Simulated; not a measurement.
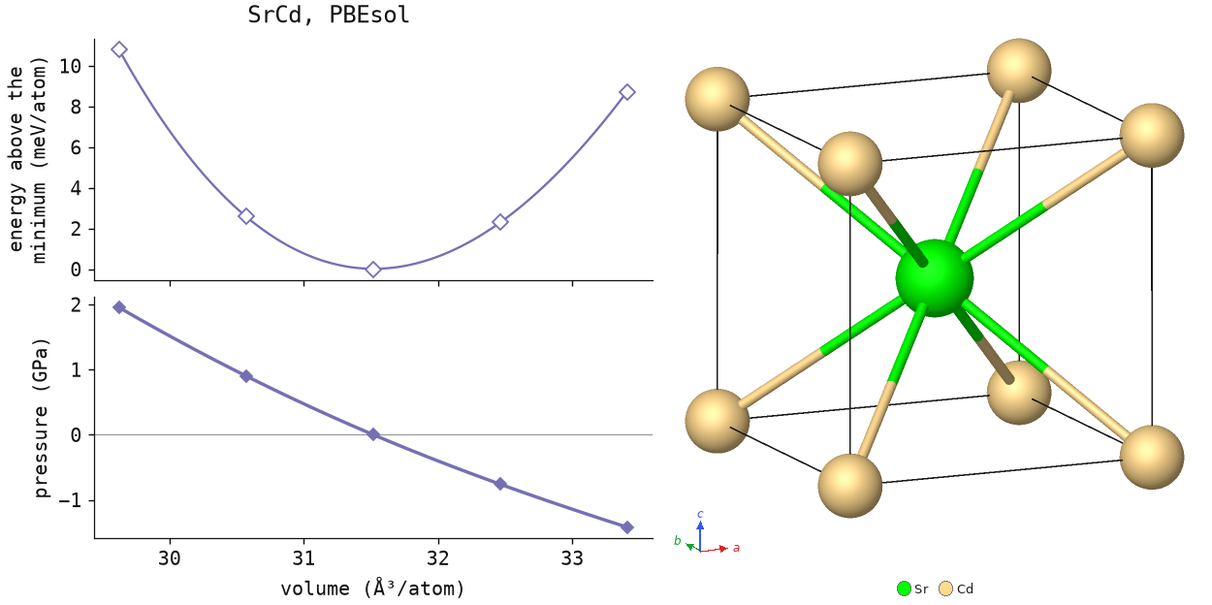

The picture above shows the energy above the minimum and pressure against volume for SrCd, space group Pm-3m (No. 221). The conventional cell is drawn beside the plot.

Cell as given: a = 3.980 Å, b = 3.980 Å, c = 3.980 Å, α = 90.00°, β = 90.00°, γ = 90.00°; 2 atoms.

Calculation: third-order Birch-Murnaghan fit to density functional energies at scaled volumes of the given relaxed cell, shape and atoms relaxed at each volume (as far as symmetry leaves them free); energies count from the fitted minimum; plane waves with PAW datasets, Γ-centred k mesh. Level: PBEsol, no spin polarisation.

wave cutoff 420 eV; k mesh 10×10×10; occupations Gaussian; smearing width 0.1 eV.

Question: What equilibrium volume and bulk modulus follow from the curve?

Answer: A third-order Birch–Murnaghan fit gives V0 = 31.52 Å³/atom, B0 = 27.3 GPa and B′ = 4.0.

Question: How does the pressure vary with volume?

Answer: It falls from 1.95 GPa at volume 29.627 Å³/atom to −1.42 GPa at 33.409 Å³/atom, and changes sign near 31.52 Å³/atom.

Question: Is there a gap?

Answer: No, the levels on the k mesh show a metal at every point.

Wall times with 2 atoms in the input, where recorded: PBEsol single point (4 runs), 2.7 to 3.2 s each on one thread of Arm Neoverse V2; PBEsol cell relaxation, 18 s on one thread of Arm Neoverse V1. Each time covers all that its run computed. The hosts were shared with other jobs. The program was a development build.
